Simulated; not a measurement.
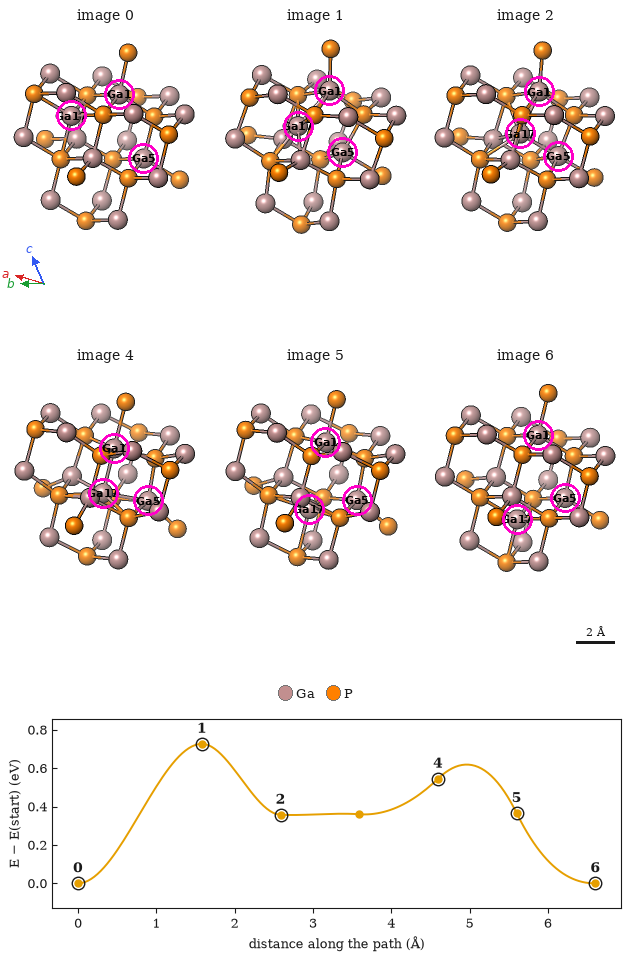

NEB run on a defect cell of composition Ga₉P₈ (17 atoms in the cell). Images are numbered from 0 (start) to 6 (end). The picture is a ball-and-stick view of the atoms within 4.9 Å of the middle of the path, seen from a free direction. The atoms that move most are ringed. Bonds to atoms that aren't drawn are left out.

Level of theory: DFT PBE, scalar-relativistic, plane waves, PAW. Set-up: plane-wave cutoff 420 eV; k-point mesh 2 × 2 × 2; Gaussian smearing 0.02 eV; 5 movable images; climbing image.

**What happens along the path, and what is the barrier?**

The path has more than one stage, and so few images may leave a stage unresolved. A Ga atom travels furthest, 3.89 Å from end to end, along −c, on a path that bends up to 1.14 Å away from the straight line. At the highest image its nearest neighbour (P) is 2.41 Å away, against 2.45 Å at the start, and the surrounding atoms stand up to 0.74 Å off the mean of their end positions. The two ends have the same energy, and the highest point, image 1, lies 0.73 eV above the start. The band converged in 23 iterations. The largest component of the band force went from 61 to 0.023 eV/Å. The climbing image converged on the top of the path. Its curvatures weren't checked.

Limits of the set-up: the k-point mesh may be coarse for a cell with partly filled bands; the periodic images lie only 7.8 Å apart, so the values are limited by the cell's size.

Cost: 11 min on 4 threads of Arm Neoverse V2, on a shared host, peak memory 2 GiB.
